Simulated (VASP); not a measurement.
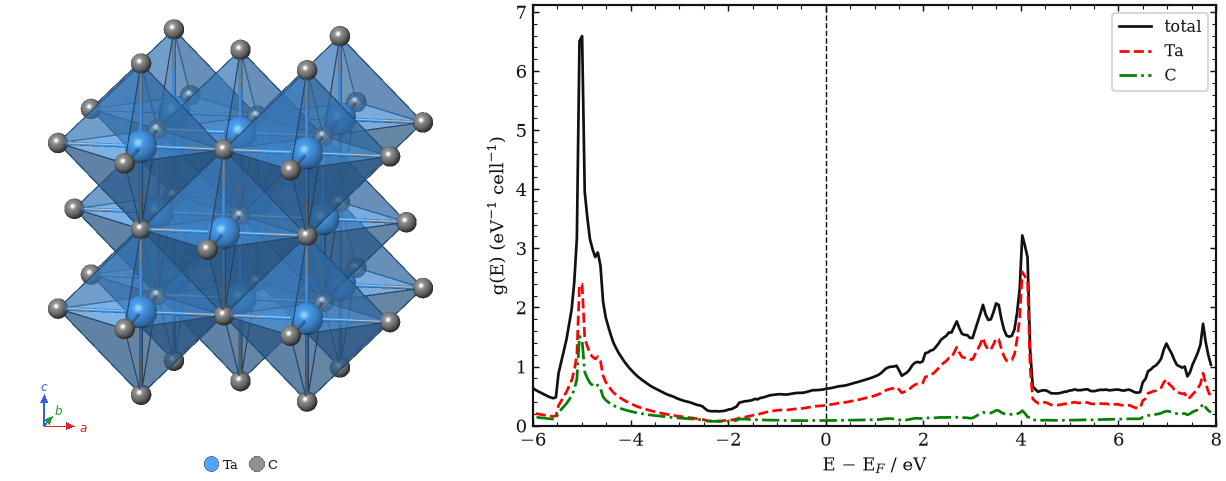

Density of states, beside the structure. Energies are counted from the Fermi level. The partial curves are projected inside the PAW spheres; the rest of the total lies in parts that aren't drawn and between the spheres.

The VASP input:

POSCAR:
```
TaC
1.0
    0.0000000000      2.2230000000      2.2230000000
    2.2230000000      0.0000000000      2.2230000000
    2.2230000000      2.2230000000      0.0000000000
Ta C
1 1
Direct
    0.0000000000      0.0000000000      0.0000000000
    0.5000000000      0.5000000000      0.5000000000
```

INCAR.step1:
```
SYSTEM = TaC
  PREC = Accurate
  ENCUT = 520
  EDIFF = 1E-7
  ISMEAR = 0
  SIGMA = 0.1
  LREAL = .FALSE.
  LASPH = .TRUE.
  NELM = 100
  ALGO = Fast
  ISIF = 2
  LWAVE = .FALSE.
  LCHARG = .TRUE.
  LMAXMIX = 4
  GGA = PE
  NBANDS = 14
```

KPOINTS.step1:
```
regular mesh
0
G
  16 16 16
  0 0 0
```

INCAR.step2:
```
SYSTEM = TaC
  PREC = Accurate
  ENCUT = 520
  EDIFF = 1E-7
  ISMEAR = -5
  SIGMA = 0.1
  LREAL = .FALSE.
  LASPH = .TRUE.
  NELM = 100
  ALGO = Fast
  ISIF = 2
  LWAVE = .FALSE.
  LCHARG = .FALSE.
  LMAXMIX = 4
  GGA = PE
  LORBIT = 10
  NBANDS = 14
  NEDOS = 1001
  ICHARG = 11
```

KPOINTS.step2:
```
regular mesh
0
G
  24 24 24
  0 0 0
```

System: rocksalt TaC, space group Fm-3m (No. 225), 2 atoms in the primitive cell.

Computed with VASP 6.6.1: PBE, VASP PAW PBE potentials, release 64 (Ta_pv, C), no spin polarisation, no spin-orbit coupling, 16×16×16 k mesh in the self-consistent step, 520 eV cutoff, Gaussian smearing of 0.1 eV.

Metal or insulator, and how many states lie at the Fermi level?

Answer. It is a metal. The density of states at the Fermi level is about 0.62 per eV and cell (mean within 0.25 eV), or 0.31 per atom.

Which states dominate at the Fermi level?

Answer. By projected weight, the states within 0.3 eV of the Fermi level are Ta (80 %) and C (20 %).

Where is the tallest peak in the window, and which states make it?

Answer. The tallest peak in the window is at −5.0 eV; by projected weight it is Ta (62 %) and C (38 %).

The density of states was taken on a 24×24×24 mesh with the tetrahedron method. Spin-orbit coupling is left out, which matters for Ta. The cell was derived from a database entry in an earlier step, so it needn't be the measured one.

Cost: the VASP run behind this (2 atoms in its input) needed 87 s on one MPI rank of Intel Xeon Platinum 8175M (Skylake/Cascade Lake). Launch command: `mpirun -np 1 vasp_std > vasp.out`. The host was shared, so the time is rough.
